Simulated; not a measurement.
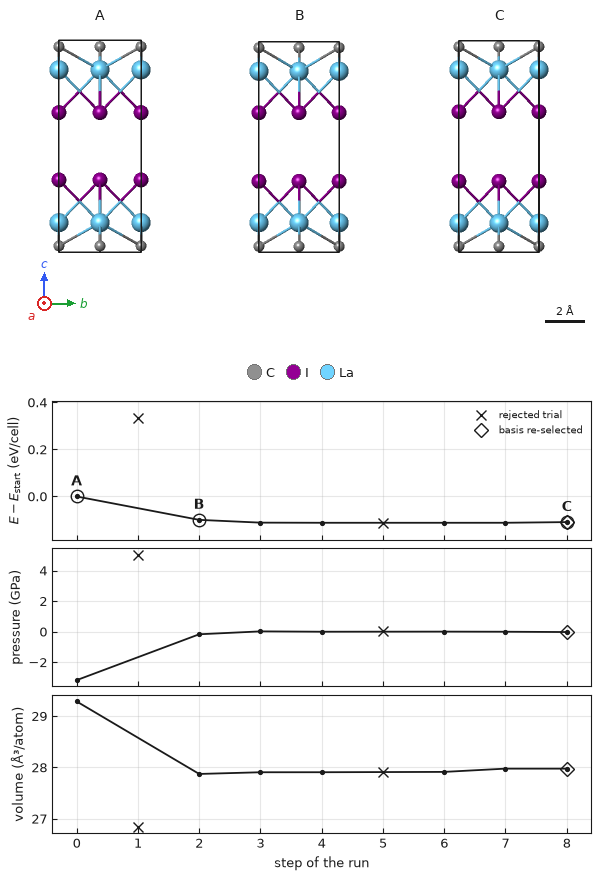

Frames of a relaxation of solid LaCI (set up in C2/m), marked on the history of the run. The picture is a ball-and-stick view of the conventional cell (2 times the calculation's cell), seen along the a axis. Lengths and directions refer to the drawn axes.

All numbers below come from DFT PBEsol, scalar-relativistic, plane waves, PAW. Set-up: plane-wave cutoff 420 eV; k-point mesh 8 × 8 × 4; occupations gaussian; smearing width 0.05 eV; no spin polarisation; cell and atoms relaxed; force threshold 0.005 eV/Å; at most 80 steps.

**What happens along the run?**

After 5 accepted moves (8 points after the start) the energy has fallen by 0.109 eV per cell of the calculation. Largest force component: 0.37 eV/Å at the start, 0.0033 eV/Å at the end. Pressure: −3.16 GPa at the start and −0.02 GPa at the end. The line search rejected the trial steps at points 1, 5 of the run, counted from 0. At 1 point the geometry stayed and the basis and grid were re-selected for the new cell (energy shift of 2.8 meV per cell of the calculation at most each time). The largest moves relative to the cell, 0.057 Å, are those of I atoms. Largest moves by element: I 0.057 Å, La 0.027 Å, C 0.022 Å. Cell: a 7.666 → 7.530 Å (−1.8 %), b 4.217 → 4.108 Å (−2.6 %), c 10.893 → 10.873 Å (−0.2 %). Volume −4.5 %. Some distances before and after: La–La 3.635 → 3.554 Å, C–La 2.825 → 2.750 Å, I–La 3.393 → 3.322 Å, I–La 3.289 → 3.227 Å. The space group stays C2/m (No. 12). The run took 59 s on 8 threads of Arm Neoverse V1, with other jobs on the host, peak memory 0.97 GiB. Energy changes below include the shifts from bases selected anew. From step 0 to 2: I atoms move most (0.04 Å), volume −4.8 %, energy −99.5 meV per cell of the calculation. From step 2 to 8: La atoms move most (0.03 Å), volume +0.4 %, energy −9.5 meV per cell of the calculation.

| step | E − E(0), meV/atom | largest force component, eV/Å | pressure, GPa | volume, Å³/atom | note |
| --- | --- | --- | --- | --- | --- |
| 0 | 0.00 | 0.3657 | -3.16 | 29.286 |  |
| 1 | 55.58 | 2.1270 | 5.05 | 26.840 | rejected |
| 2 | -16.58 | 0.3768 | -0.16 | 27.874 |  |
| 3 | -18.55 | 0.0662 | 0.03 | 27.907 |  |
| 4 | -18.65 | 0.0289 | 0.00 | 27.908 |  |
| 5 | -18.64 | 0.0744 | 0.04 | 27.914 | rejected |
| 6 | -18.65 | 0.0033 | 0.01 | 27.914 |  |
| 7 | -18.64 | 0.0027 | 0.00 | 27.977 |  |
| 8 | -18.17 | 0.0033 | -0.02 | 27.977 | same geometry, new basis |

Limits of the set-up: without a dispersion correction the spacing of layers or molecules that only dispersion holds together is unreliable.
